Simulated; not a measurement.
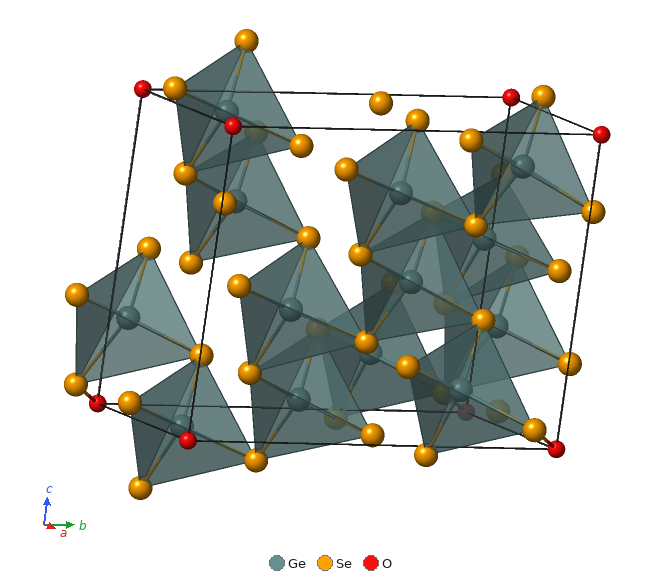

An orthographic polyhedral view of the structure, slightly off an axis. The wireframe shows the simulation cell. Some atoms of the next cells are drawn as well.

- The stoichiometry is Ge₁₀Se₂₀O.
- Space group: P1, with no symmetry beyond the lattice.
- The cell has 31 atoms, namely 10 Ge, 20 Se, 1 O.
- The polyhedra are GeSe4 tetrahedra; they share corners.
- Ge is linked to four Se in a distorted tetrahedral arrangement. The O atoms are each bonded to one Se.
- The bonds build a three-dimensional framework.

Provenance: a structure listed in the Materials Project, repeated into a supercell with a point defect put in. The atoms were relaxed in a fixed cell with DFT PBE, scalar-relativistic, plane waves, PAW.

The PBE relaxation behind this (31 atoms in its input) took 27 min of wall time on 4 threads of Intel Xeon at 2.5 GHz (Skylake/Cascade Lake), with a peak memory of 5 GiB. The host was shared, and the program was a development build.
